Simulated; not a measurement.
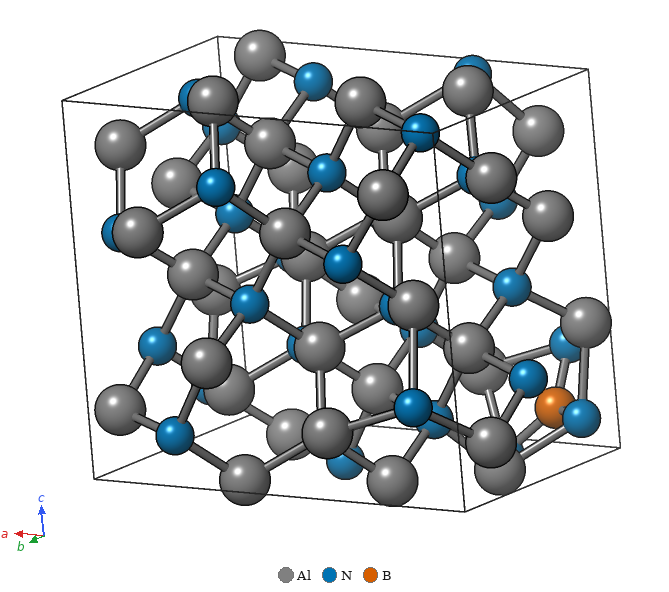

The image is a ball-and-stick drawing of a crystal, viewed from a general direction. The lines enclose the simulation cell; boundary atoms appear with their images. Cell: a = 8.023 Å, b = 8.023 Å, c = 8.023 Å, α = 85.02°, β = 85.02°, γ = 85.02°.

- The material is Al24BN24.
- The atoms follow space group R3 (No. 146); the Bravais lattice is rhombohedral (trigonal R).
- The cell has 49 atoms, namely 24 Al, 1 B, 24 N.
- Each Al has four N at about 1.8 to 2.2 Å. B bonds to three N in a trigonal planar arrangement at about 1.5 Å.
- The coordination, counted out to bonding distance, is N 4 to 5 (mean 4.1).
- The bonds build a three-dimensional framework.

The model was built from a structure listed in the Materials Project, repeated into a supercell with a point defect put in. The atoms were relaxed in a fixed cell with DFT PBE, scalar-relativistic, plane waves, PAW.

Timing: a run of the PBE relaxation behind this (49 atoms in its input) took 64 s (wall time) on 4 threads of Arm Neoverse V1, with a peak memory of 1 GiB. The host was shared, so the time is rough. The program was a development build.
